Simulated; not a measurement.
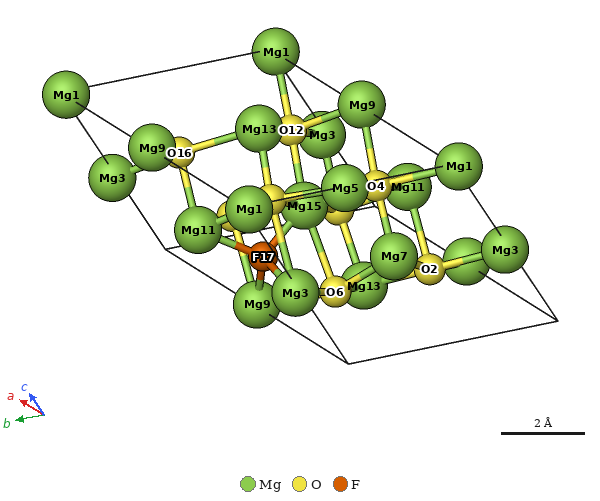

Fig. 1: The starting structure (ball-and-stick view of the cell of the calculation, seen at an oblique angle; atoms are numbered from 1 in the order of the input). An atom can appear more than once, as a periodic image.

**Run report: Mg8O8F (charge −1), molecular dynamics**

Mg8O8F (defect cell, 17 atoms in the cell, total charge −1), set up with DFT PBE-D3(BJ), scalar-relativistic, plane waves, PAW, PAW set soft_1.

The structure derives from an entry of the Crystallography Open Database. One setting was made poor on purpose. It belongs to a series of runs on one base structure; here: an input spoilt on purpose.

## Input
```yaml
crystal:
  lattice:
    - [0.0, 3.97, 3.97]
    - [3.97, 0.0, 3.97]
    - [3.97, 3.97, 0.0]
  atoms:
    - { symbol: Mg, position: [0.04086691, -0.03559988, -0.05362986] }
    - { symbol: O, position: [0.265641, 0.27412802, 0.21118672] }
    - { symbol: Mg, position: [0.04169109, 0.00333493, 0.42590483] }
    - { symbol: O, position: [0.29532278, 0.25086921, 0.71426825] }
    - { symbol: Mg, position: [0.06629146, 0.49114538, -0.0656005] }
    - { symbol: O, position: [0.28938032, 0.72189756, 0.17420321] }
    - { symbol: Mg, position: [0.08565283, 0.46843493, 0.47894481] }
    - { symbol: O, position: [0.31056457, 0.72715507, 0.74479093] }
    - { symbol: Mg, position: [0.55701966, -0.03212052, -0.03617771] }
    - { symbol: O, position: [0.83492223, 0.23624955, 0.16464988] }
    - { symbol: Mg, position: [0.5640174, 0.00240781, 0.44342795] }
    - { symbol: O, position: [0.80236688, 0.22681958, 0.69136363] }
    - { symbol: Mg, position: [0.55259336, 0.46786969, -0.04926457] }
    - { symbol: O, position: [0.88893016, 0.67377226, 0.20501669] }
    - { symbol: Mg, position: [0.55258463, 0.49448061, 0.46740635] }
    - { symbol: O, position: [0.79478867, 0.76200466, 0.70196278] }
    - { symbol: F, position: [0.43889822, 0.86010506, 0.32633306] }
total_charge: -1
basis:
  ecutwfc: 420.0
kpoints:
  mp_grid: { grid: [2, 2, 2] }
hamiltonian:
  xc: pbe
  dispersion: d3bj
  pseudopotentials: { kind: paw, paw: { folder: soft_1 } }
scf:
  occupations: { method: fermi_dirac, width: 0.02 }
  lower_state_search: "off"
  max_iter: 87
md:
  timestep: 1
  n_steps: 25
  ensemble: nvt_langevin
  temperature: 2100.0
  initial_velocities: maxwell_boltzmann
  seed: 128509
  temperature_schedule: [{ n_steps: 500, end_temperature: 100.0 }]
```

Launch command:
```bash
dft run input.yaml --threads 1 --pin off --max-ram 3072MiB --backend cpu --events-out ev --progress --plain --runs-dir out
```

## Output
```
Error: invalid value for `md.temperature_schedule`: takes 500 steps (the sum of its n_steps), more than the run's md.n_steps: 25 — raise that, or shorten the schedule
```

## Outcome

| quantity | value |
| --- | --- |
| outcome | refused by the program |
| hardware | 1 thread of Arm Neoverse N1, 24 GiB of memory available, shared host |

## What went wrong

The program refused the input: “invalid value for `md.temperature_schedule`: takes 500 steps (the sum of its n_steps), more than the run's md.n_steps: 25 — raise that, or shorten the schedule” A deliberately poor setting: bad input.

Timing: the PBE-D3(BJ) dynamics run behind this (17 atoms in its input) lasted 0.19 s of wall time on one thread of Arm Neoverse N1. The machine was shared with other jobs. The program was a development build.
